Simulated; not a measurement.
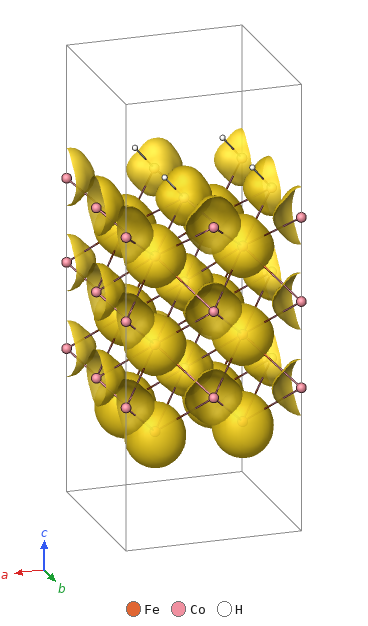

Figure 1: Fe3Co3H (slab). Isosurfaces of the spin density (up minus down) at +0.1 (yellow) and −0.1 e/Å³ (cyan), seen at an oblique angle. Sticks mark near contacts.

Not relaxed (largest force 1.2 eV/Å); spin-polarised.

Method: DFT PBEsol, scalar-relativistic, plane waves, PAW.

Question: Which atoms carry the moments, and with what signs?

Answer: The largest spin moments sit on Fe: +2.9 μB and +2.7 μB (×2); Co: +1.8 μB (×2) and +1.4 μB in one cell of 7 atoms: parallel moments (a ferromagnetic arrangement) in this solution. The cell of the calculation (7 atoms) carries 13.4 μB of net spin moment. Only one sign reaches the isovalue.

Timing: the PBEsol single point behind this (7 atoms in its input) took 50 s on 4 threads of Arm Neoverse V2, with a peak memory of 1.1 GiB. The host was shared with other jobs. The program was a development build.
